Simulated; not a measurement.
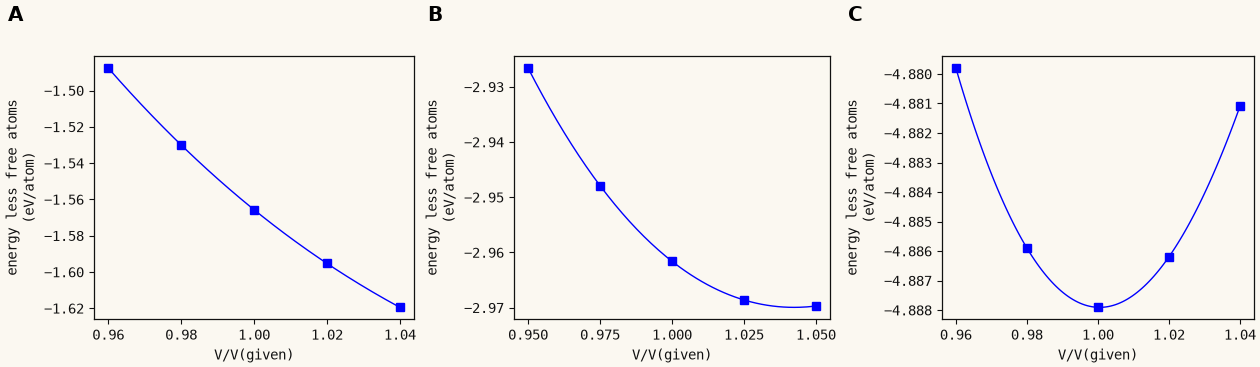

Each panel shows the energy less free atoms against V/V(given) for one of these solids: HgTe, Fm-3m (No. 225), 24.9 Å³/atom; LaBi, F-43m (No. 216), 50.8 Å³/atom; MgAu, Pm-3m (No. 221), 17.3 Å³/atom.

Method: periodic Kohn-Sham DFT of a crystal at fixed atoms, scaled to the stated factor times the given cell; pressure positive in compression, energy less spherical unpolarised free atoms. Level: PBE, no spin-orbit coupling.

### Match the panels to the solids.

A is HgTe (energy less free atoms from −1.6195 eV/atom to −1.4876 eV/atom); B is MgAu (energy less free atoms from −2.9697 eV/atom to −2.9266 eV/atom); C is LaBi (energy less free atoms from −4.8879 eV/atom to −4.8798 eV/atom, V0 50.83 Å³/atom, B0 29.2 GPa).

For HgTe, limits of the calculation: no spin-orbit coupling on heavy atoms; the volumes run don't bracket the minimum of the energy, so any equilibrium value is extrapolated.

For LaBi, limits of the calculation: no spin-orbit coupling on heavy atoms.

For MgAu, limits of the calculation: no spin-orbit coupling on heavy atoms.

Cost: 15 timed runs behind this (inputs of 2 atoms) needed 21 to 53 s of wall time each (median 30 s), on one thread (processor not recorded). Launch command of the longest: `dft run input.yaml --threads 1 --pin off --max-ram 2048MiB --backend cpu --events-out ev --progress --plain --runs-dir out`. The program was a development build.
